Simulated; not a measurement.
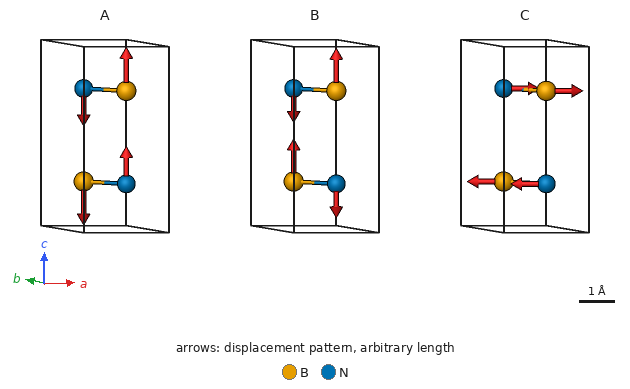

Modes of crystalline BN relaxed at 15 GPa, space group P6₃/mmc (No. 194), at the zone centre (one member of each degenerate set). The red arrows are the displacements of the atoms (eigenvector over the root of the mass), of arbitrary overall length and sign. The picture is a ball-and-stick view of the cell of the calculation, seen from a free direction.

Computed with DFT PBEsol, scalar-relativistic, plane waves, PAW.

Frequencies are those without the non-analytic (LO–TO) term.

Question: Which are infrared-active and which Raman-active?

Answer: A is B₁g, silent by symmetry (neither infrared- nor Raman-active) (776 cm⁻¹). B is A₂u, infrared-active by symmetry (603 cm⁻¹). C is E₂g, Raman-active by symmetry (114 cm⁻¹). The crystal has a centre of inversion, so no mode is both.

Cost: the PBEsol phonon run behind this took 1.9 min on one thread of Arm Neoverse N1. The host was shared, so the time is rough. The program was a development build.
